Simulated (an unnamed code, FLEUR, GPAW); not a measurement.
Misses of the computed equilibrium volume against measured values for 7 crystals, in order of the measured value (10.09 to 34.16 Å³/atom). Calculated with the unnamed code, FLEUR, GPAW for static lattices; spin-orbit coupling is off unless named.

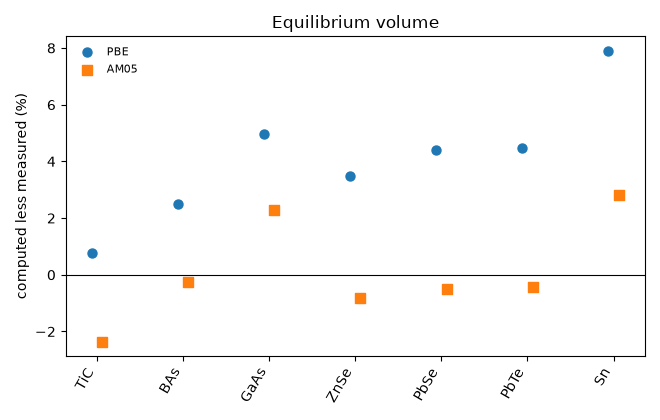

Which level lies closest to the measurements, and where is the worst miss?

Answer. AM05 lies closest. Mean absolute errors: AM05 1.3, PBE 4.1 %; mean signed errors: PBE +4.1, AM05 +0.1. The worst miss is PBE on Sn (+7.9). Measured values as reported or quoted in arxiv:1906.04101; pmc:10405594, doi:10.1107/S1600576723004302; COD entry, doi:10.1107/S0108270187091509; pmc:9320402, doi:10.3390/ma15145002; pmc:8230697, doi:10.3390/ma14123222; arxiv:1703.07488; pmc:10701875, doi:10.1021/acsomega.3c06502.

The unnamed code was a development build.
